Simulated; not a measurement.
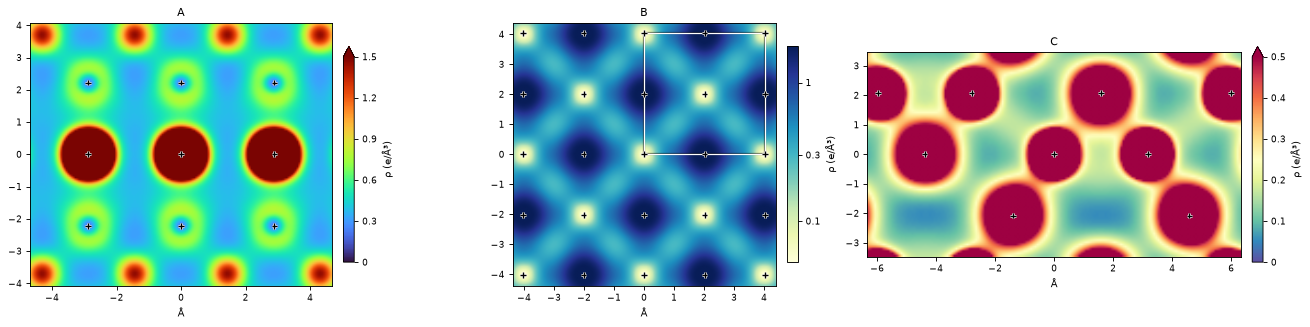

The valence pseudo-density of 3 systems, each on a plane through atoms (crosses mark nuclei in the plane).

Level of theory: DFT PBEsol, scalar-relativistic, plane waves, PAW.

System 1: TiAs, the (110) plane of the conventional cell. Space group P6₃/mmc; computed without spin polarisation.

```
Ti As
1.0
     3.59853    0.00000    0.00000
    -1.79926    3.11641    0.00000
     0.00000    0.00000   11.96277
Ti As
4 4
Direct
  0.33333 0.66667 0.11708
  0.66667 0.33333 0.61708
  0.33333 0.66667 0.38292
  0.66667 0.33333 0.88292
  0.00000 0.00000 0.00000
  0.00000 0.00000 0.50000
  0.33333 0.66667 0.75000
  0.66667 0.33333 0.25000
```

System 2: ReB₂, the (100) plane of the conventional cell. Space group P6₃/mmc; computed without spin polarisation.

```yaml
crystal:
  lattice:
    - [2.88960, 0.00000, 0.00000]
    - [-1.44480, 2.50247, 0.00000]
    - [0.00000, 0.00000, 7.45628]
  atoms:
    - { symbol: Re, position: [0.33333, 0.66667, 0.25000] }
    - { symbol: Re, position: [0.66667, 0.33333, 0.75000] }
    - { symbol: B, position: [0.33333, 0.66667, 0.54810] }
    - { symbol: B, position: [0.66667, 0.33333, 0.04810] }
    - { symbol: B, position: [0.33333, 0.66667, 0.95190] }
    - { symbol: B, position: [0.66667, 0.33333, 0.45190] }
```

System 3: SiC, the (010) plane of the conventional cell. Space group Fm-3m; a generated structure, not necessarily the stable one.

Match each panel to its system.

Answer. Panel A is system 2, ReB₂: the plane holds Re and B. Re–B (2.22 Å): ρ is about 0.64 e/Å³ halfway. Panel B is system 3, SiC: the plane holds Si and C. Si–C (2.02 Å): ρ at the midpoint is about 0.67 e/Å³. Panel C is system 1, TiAs: the plane holds Ti and As. Ti–As (2.51 Å): the density is about 0.39 e/Å³ at the midpoint.

Run times: 3 timed runs behind this (PBEsol cell relaxation; inputs of 2 to 8 atoms) needed 9.4 to 78 s of wall time each, on 1 to 2 threads of Arm Neoverse V1 or Arm Neoverse V2. Launch command of the longest: `dft run input.yaml --threads 2 --pin off --max-ram 5120MiB --backend cpu --events-out ev --progress --plain --runs-dir out`. The hosts were shared with other jobs. The program was a development build.
